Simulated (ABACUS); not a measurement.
**AlN: band-structure run**

AlN (P6₃mc, 4 atoms in the cell), computed with Kohn-Sham DFT of a periodic cell, PBE, PseudoDojo NC SR 0.5 PBE stringent, no spin polarisation (ABACUS 3.10.1).

The structure derives from an entry of the Crystallography Open Database. It belongs to a series of runs on one base structure; here: bands on the converged density.

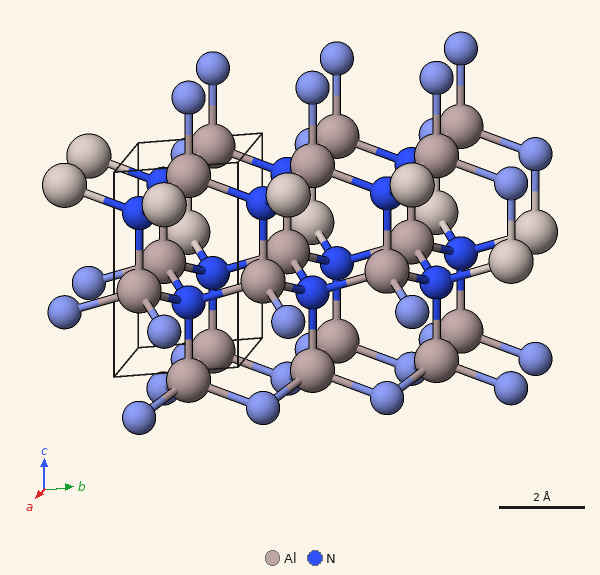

**Figure 1.** The structure as given in the input (ball-and-stick view of the cell of the calculation, repeated 2 × 3 × 1, seen slightly off an axis; neighbours outside the cell are drawn fainter). Near neighbours in the crystal (not all of them lie inside the picture): Al has 4 N at 1.89 Å; N has 4 Al at 1.89 Å.

**Input file**
```
INPUT_PARAMETERS
suffix              AlN
calculation         nscf
basis_type          lcao
pseudo_dir          ./
orbital_dir         ./
symmetry            -1
dft_functional      pbe
ecutwfc             100.0
pseudo_rcut         10
nspin               1
nbands              18
ks_solver           genelpa
smearing_method     fd
smearing_sigma      0.00367493
scf_thr             1e-07
scf_nmax            100
mixing_type         broyden
mixing_beta         0.7
init_chg            file
out_band            1
```

**File STRU**
```
ATOMIC_SPECIES
Al 26.9815 Al.upf
N 14.0070 N.upf

NUMERICAL_ORBITAL
Al_confined-atom_8au_2s2p1d.orb
N_confined-atom_6au_2s2p1d.orb

LATTICE_CONSTANT
1.8897261246

LATTICE_VECTORS
3.1130000000 0.0000000000 0.0000000000
-1.5565000000 2.6959370820 0.0000000000
0.0000000000 0.0000000000 4.9810000000

ATOMIC_POSITIONS
Direct

Al
0.0
2
0.6666666667 0.3333333333 0.5000000000 1 1 1
0.3333333333 0.6666666667 0.0000000000 1 1 1

N
0.0
2
0.6666666667 0.3333333333 0.8800000000 1 1 1
0.3333333333 0.6666666667 0.3800000000 1 1 1
```

**File KPT**
```
K_POINTS
12
Line
0.00000000 0.00000000 0.00000000 10 // G
0.50000000 0.00000000 0.00000000 10 // M
0.33333333 0.33333333 0.00000000 10 // K
0.00000000 0.00000000 0.00000000 10 // G
0.00000000 0.00000000 0.50000000 10 // A
0.50000000 0.00000000 0.50000000 10 // L
0.33333333 0.33333333 0.50000000 10 // H
0.00000000 0.00000000 0.50000000 1 // A
0.50000000 0.00000000 0.50000000 10 // L
0.50000000 0.00000000 0.00000000 1 // M
0.33333333 0.33333333 0.00000000 10 // K
0.33333333 0.33333333 0.50000000 1 // H
```

Machine: 4 threads of AMD EPYC (Zen 5), 16 GiB of memory available, shared host.

Launch command:
```bash
OMP_NUM_THREADS=1 mpirun -np 4 abacus > log
```

**Output**
```
ABACUS v3.10.1

               Atomic-orbital Based Ab-initio Computation at UStc

 ------------------------------------------------------------------------------------

 READING GENERAL INFORMATION
                           global_out_dir = OUT.AlN/
                           global_in_card = INPUT
                               pseudo_dir = ./
                              orbital_dir = ./
                                    DSIZE = 4
                                    GSIZE = 1

 READING UNITCELL INFORMATION
                                    ntype = 2
                  lattice constant (Bohr) = 1.88973
              lattice constant (Angstrom) = 1

 READING ATOM TYPE 1
                               atom label = Al
                      L=0, number of zeta = 2
                      L=1, number of zeta = 2
                      L=2, number of zeta = 1
             number of atom for this type = 2

 READING ATOM TYPE 2
                               atom label = N
                      L=0, number of zeta = 2
                      L=1, number of zeta = 2
                      L=2, number of zeta = 1
             number of atom for this type = 2

                        TOTAL ATOM NUMBER = 4
DIRECT COORDINATES
    atom                   x                   y                   z     mag                  vx                  vy                  vz
taud_Al1            0.6666666667        0.3333333333        0.5000000000  0.0000        0.0000000000        0.0000000000        0.0000000000
taud_Al2            0.3333333333        0.6666666667        0.0000000000  0.0000        0.0000000000        0.0000000000        0.0000000000
taud_N1            0.6666666667        0.3333333333        0.8800000000  0.0000        0.0000000000        0.0000000000        0.0000000000
taud_N2            0.3333333333        0.6666666667        0.3800000000  0.0000        0.0000000000        0.0000000000        0.0000000000

                          Volume (Bohr^3) = 282.099
                             Volume (A^3) = 41.8028

 Lattice vectors: (Cartesian coordinate: in unit of a_0)
               +3.113                  +0                  +0
              -1.5565            +2.69594                  +0
                   +0                  +0              +4.981
 Reciprocal vectors: (Cartesian coordinate: in unit of 2 pi/a_0)
            +0.321234           +0.185464                  -0
                   -0           +0.370929                  -0
                   +0                  -0           +0.200763
 The esolver type has been set to : ksdft_lcao

                PAO radial cut off (Bohr) = 10

 Read in pseudopotential file is Al.upf
                     pseudopotential type = NC
          exchange-correlation functional = PBE
                 nonlocal core correction = 1
                        valence electrons = 3
                                     lmax = 2
                           number of zeta = 2
                     number of projectors = 6
                           L of projector = 0
                           L of projector = 0
                           L of projector = 1
                           L of projector = 1
                           L of projector = 2
                           L of projector = 2
                PAO radial cut off (Bohr) = 10

 Read in pseudopotential file is N.upf
                     pseudopotential type = NC
          exchange-correlation functional = PBE
                 nonlocal core correction = 1
                        valence electrons = 5
                                     lmax = 1
                           number of zeta = 2
                     number of projectors = 4
                           L of projector = 0
                           L of projector = 0
                           L of projector = 1
                           L of projector = 1
     initial pseudo atomic orbital number = 16

 SETUP THE ELECTRONS NUMBER
            electron number of element Al = 3
      total electron number of element Al = 6
             electron number of element N = 5
       total electron number of element N = 10
            AUTOSET number of electrons:  = 16
                           occupied bands = 8
                                   NLOCAL = 52
                                   NBANDS = 18
                                   NBANDS = 18
                                   NLOCAL = 52

 SETUP THE PLANE WAVE BASIS
 energy cutoff for charge/potential (unit:Ry) = 400
            fft grid for charge/potential = [ 40, 40, 60 ]
                        fft grid division = [ 5, 5, 3 ]
        big fft grid for charge/potential = [ 8, 8, 20 ]
                                     nbxx = 320
                                     nrxx = 24000

 SETUP PLANE WAVES FOR CHARGE/POTENTIAL
                    number of plane waves = 38177
                         number of sticks = 955

 PARALLEL PW FOR CHARGE/POTENTIAL
     PROC   COLUMNS(POT)             PW
        1            239           9547
        2            239           9545
        3            239           9545
        4            238           9540
 --------------- sum -------------------
        4            955          38177
                            number of |g| = 1653
                                  max |g| = 36.1812
                                  min |g| = 0.137588

----------- Double Check Mixing Parameters Begin ------------
mixing_type: broyden
mixing_beta: 0.7
mixing_gg0: 1
mixing_gg0_min: 0.1
mixing_ndim: 8
----------- Double Check Mixing Parameters End ------------

 SETUP K-POINTS
                                    nspin = 1
                                   nkstot = 93
K-POINTS DIRECT COORDINATES
 KPOINTS    DIRECT_X    DIRECT_Y    DIRECT_Z  WEIGHT
       1  0.00000000  0.00000000  0.00000000  1.0000
       2  0.05000000  0.00000000  0.00000000  1.0000
       3  0.10000000  0.00000000  0.00000000  1.0000
       4  0.15000000  0.00000000  0.00000000  1.0000
       5  0.20000000  0.00000000  0.00000000  1.0000
       6  0.25000000  0.00000000  0.00000000  1.0000
       7  0.30000000  0.00000000  0.00000000  1.0000
       8  0.35000000  0.00000000  0.00000000  1.0000
       9  0.40000000  0.00000000  0.00000000  1.0000
      10  0.45000000  0.00000000  0.00000000  1.0000
      11  0.50000000  0.00000000  0.00000000  1.0000
      12  0.48333333  0.03333333  0.00000000  1.0000
      13  0.46666667  0.06666667  0.00000000  1.0000
      14  0.45000000  0.10000000  0.00000000  1.0000
      15  0.43333333  0.13333333  0.00000000  1.0000
      16  0.41666666  0.16666666  0.00000000  1.0000
      17  0.40000000  0.20000000  0.00000000  1.0000
      18  0.38333333  0.23333333  0.00000000  1.0000
      19  0.36666666  0.26666666  0.00000000  1.0000
      20  0.35000000  0.30000000  0.00000000  1.0000
      21  0.33333333  0.33333333  0.00000000  1.0000
      22  0.30000000  0.30000000  0.00000000  1.0000
      23  0.26666666  0.26666666  0.00000000  1.0000
      24  0.23333333  0.23333333  0.00000000  1.0000
      25  0.20000000  0.20000000  0.00000000  1.0000
      26  0.16666666  0.16666666  0.00000000  1.0000
      27  0.13333333  0.13333333  0.00000000  1.0000
      28  0.10000000  0.10000000  0.00000000  1.0000
      29  0.06666667  0.06666667  0.00000000  1.0000
      30  0.03333333  0.03333333  0.00000000  1.0000
[... 63 further k points ...]

           k-point number in this process = 93
       minimum distributed K point number = 93

[... K-POINTS CARTESIAN COORDINATES: 93 rows ...]

[... K-POINTS DIRECT COORDINATES: 93 rows ...]

 SETUP PLANE WAVES FOR WAVE FUNCTIONS
     energy cutoff for wavefunc (unit:Ry) = 100
              fft grid for wave functions = [ 40, 40, 60 ]
                    number of plane waves = 5967
                         number of sticks = 283

 PARALLEL PW FOR WAVE FUNCTIONS
     PROC   COLUMNS(POT)             PW
        1             71           1493
        2             71           1493
        3             70           1490
        4             71           1491
 --------------- sum -------------------
        4            283           5967

 SET NONLOCAL PSEUDOPOTENTIAL PROJECTORS
 SET NONLOCAL PSEUDOPOTENTIAL PROJECTORS
 max number of nonlocal projetors among all species is 6

 -------------------------------------------
 NONSELF-CONSISTENT
 -------------------------------------------

 SETUP SEARCHING RADIUS FOR PROGRAM TO SEARCH ADJACENT ATOMS
                  longest orb rcut (Bohr) = 8
   longest nonlocal projector rcut (Bohr) = 1.78
                     search radius (Bohr) = 19.6
              searching radius is (Bohr)) = 19.6
         searching radius unit is (Bohr)) = 1.89
                         PeriodicBoundary = 1
                        Radius(unit:lat0) = 10.4
                                   glayer = [ 5, 5, 4 ]
                             glayer_minus = [ 4, 4, 3 ]

Find the coordinate range of the input atom(unit:lat0).
                                  min_tau = [ -18.7, -9.89, -14.9 ]
                                  max_tau = [ 20.2, 12.6, 19.3 ]
                                BoxNumber = [ 9, 9, 7 ]

 SETUP EXTENDED REAL SPACE GRID FOR GRID INTEGRATION
                          real space grid = [ 40, 40, 60 ]
                 big cell numbers in grid = [ 8, 8, 20 ]
             meshcell numbers in big cell = [ 5, 5, 3 ]
                        extended fft grid = [ 13, 13, 17 ]
                dimension of extened grid = [ 35, 35, 55 ]
                            UnitCellTotal = 75
              Atom number in sub-FFT-grid = 4
    Local orbitals number in sub-FFT-grid = 52
                                ParaV.nnr = 36322
                                 init_chg = file
 try to read charge from file
 Read in the charge density: OUT.AlN//AlN-CHARGE-DENSITY.restart

 LCAO ALGORITHM --------------- ION=   1  ELEC=   1--------------------------------
[... levels at 93 k points of this process ...]

 Density error is 0.00000000000
----------------------------------------------------------
     Energy           Rydberg                 eV
----------------------------------------------------------
 E_KohnSham     -51.0651197348       -694.7765974451
 E_KS(sigma->0) -51.0651197348       -694.7765974451
 E_Harris       -51.0651197348       -694.7765974451
 E_band         2.2734976768         30.9325227943
 E_one_elec     -1.9192586134        -26.1128530781
 E_Hartree      11.3173525453        153.9804808905
 E_xc           -16.9767653822       -230.9807428074
 E_Ewald        -43.4864482844       -591.6634824502
 E_entropy(-TS) 0.0000000000         0.0000000000
 E_descf        0.0000000000         0.0000000000
 E_exx          0.0000000000         0.0000000000
 E_Fermi        0.6671474922         9.0770073004
----------------------------------------------------------

 charge density convergence is achieved
 final etot is -694.77659745 eV
 EFERMI = 9.0770073004 eV

 STATE ENERGY(eV) AND OCCUPATIONS    NSPIN == 1
 1/93 kpoint (Cartesian) = 0.0000 0.0000 0.0000 (1194 pws)
       1       -8.00893      0.0215054
       2       -5.85871      0.0215054
       3        1.12505      0.0215054
       4        6.30667      0.0215054
       5        6.30667      0.0215054
       6        6.96148      0.0215054
       7        6.96148      0.0215054
       8        7.22246      0.0215054
       9        11.8210    3.15076e-26
      10        14.0490    1.40202e-45
      11        18.2393    5.62554e-82
      12        18.2784    2.57287e-82
      13        18.2784    2.57287e-82
      14        20.3428        0.00000
      15        20.3428        0.00000
      16        20.3546        0.00000
      17        21.6657        0.00000
      18        21.6657        0.00000

 2/93 kpoint (Cartesian) = 0.016062 0.0092732 0.0000 (1188 pws)
       1       -8.00168      0.0215054
       2       -5.84507      0.0215054
       3        1.16169      0.0215054
       4        6.15076      0.0215054
       5        6.26106      0.0215054
       6        6.80006      0.0215054
       7        6.95572      0.0215054
       8        7.20512      0.0215054
       9        11.9772    1.38590e-27
      10        14.1863    8.99766e-47
      11        18.0521    2.37686e-80
      12        18.0701    1.65830e-80
      13        18.3735    3.83777e-83
      14        20.2174        0.00000
      15        20.3738        0.00000
      16        20.3947        0.00000
      17        21.2847        0.00000
      18        21.5266        0.00000

 3/93 kpoint (Cartesian) = 0.032123 0.018546 0.0000 (1180 pws)
       1       -7.92625      0.0215054
       2       -5.80089      0.0215054
       3        1.27275      0.0215054
       4        5.72037      0.0215054
       5        6.13756      0.0215054
       6        6.38904      0.0215054
       7        6.93299      0.0215054
       8        7.14877      0.0215054
       9        12.3713    5.23665e-31
      10        14.5367    8.12705e-50
      11        17.4774    2.33172e-75
      12        17.6462    7.97497e-77
      13        18.6507    1.50175e-85
      14        19.9179        0.00000
      15        20.3421        0.00000
      16        20.3673        0.00000
      17        20.9278        0.00000
      18        21.3730        0.00000

 4/93 kpoint (Cartesian) = 0.048185 0.027820 0.0000 (1186 pws)
       1       -7.77776      0.0215054
       2       -5.72542      0.0215054
       3        1.45828      0.0215054
       4        5.10568      0.0215054
       5        5.85165      0.0215054
       6        5.96423      0.0215054
       7        6.88658      0.0215054
       8        7.05006      0.0215054
       9        12.8563    3.20657e-35
      10        14.9220    3.66057e-53
      11        16.7044    1.20838e-68
      12        17.2491    2.24254e-73
      13        19.0745    3.12869e-89
      14        19.6280        0.00000
      15        19.9506        0.00000
      16        20.0591        0.00000
      17        21.0927        0.00000
      18        21.5874        0.00000

 5/93 kpoint (Cartesian) = 0.064247 0.037093 0.0000 (1183 pws)
       1       -7.56968      0.0215054
       2       -5.62665      0.0215054
       3        1.71477      0.0215054
       4        4.40555      0.0215054
       5        5.26973      0.0215054
       6        5.76853      0.0215054
       7        6.81807      0.0215054
       8        6.90530      0.0215054
       9        13.3018    4.33242e-39
      10        15.0737    1.76113e-54
      11        15.8868    1.52584e-61
      12        17.1994    6.06056e-73
      13        19.3666        0.00000
      14        19.3770        0.00000
      15        19.5035        0.00000
      16        19.9248        0.00000
      17        21.4651        0.00000
      18        22.0881        0.00000

 6/93 kpoint (Cartesian) = 0.080308 0.046366 0.0000 (1177 pws)
       1       -7.31348      0.0215054
       2       -5.51862      0.0215054
       3        2.03552      0.0215054
       4        3.69761      0.0215054
       5        4.69142      0.0215054
       6        5.57251      0.0215054
       7        6.70876      0.0215054
       8        6.73599      0.0215054
       9        13.5694    2.05066e-41
      10        14.8533    1.44705e-52
      11        15.2821    2.72595e-56
      12        17.5009    1.45583e-75
      13        19.0520    4.90632e-89
      14        19.0629    3.94465e-89
      15        19.3375        0.00000
      16        20.5007        0.00000
      17        21.8865        0.00000
      18        22.7451        0.00000

[... levels at 87 further k points ...]

 --------------------------------------------
 !FINAL_ETOT_IS -694.7765974451324 eV
 --------------------------------------------

 Output bands in file: OUT.AlN/BANDS_1.dat
```

**Standard output**
```
ABACUS v3.10.1

               Atomic-orbital Based Ab-initio Computation at UStc

 4,OpenMP thread number: 1,Total thread number: 4,Local thread limit: 192

 UNIFORM GRID DIM        : 40 * 40 * 60
 UNIFORM GRID DIM(BIG)   : 8 * 8 * 20
 ---------------------------------------------------------
 ---------------------------------------------------------
 SPIN    KPOINTS         PROCESSORS  THREADS     NBASE
 1       93              4           4           52
 ---------------------------------------------------------
 Use Systematically Improvable Atomic bases
 ---------------------------------------------------------
 ELEMENT ORBITALS        NBASE       NATOM       XC
 Al      2s2p1d-8au      13          2
 N       2s2p1d-6au      13          2
 ---------------------------------------------------------
 Initial plane wave basis and FFT box
 ---------------------------------------------------------
 -------------------------------------------
 NONSELF-CONSISTENT :
 -------------------------------------------
 START CHARGE      : file
 ITER       ETOT/eV          EDIFF/eV         DRHO     TIME/s
 GE1     -6.94776597e+02   0.00000000e+00   0.0000e+00   0.33
```

**Key numbers**

- outcome: converged
- space group (tolerance 0.01 Å): P6₃mc (186)
- electrons treated: 16
- Fermi energy of the self-consistent step: 8.989 eV
- gap on the band path: 4.60 eV
- wall time: 0.72 s (CPU time 2.6 s)
- peak memory: 0.36 GiB

**Notes**

Points of doubt noted for this run: home made orbitals.
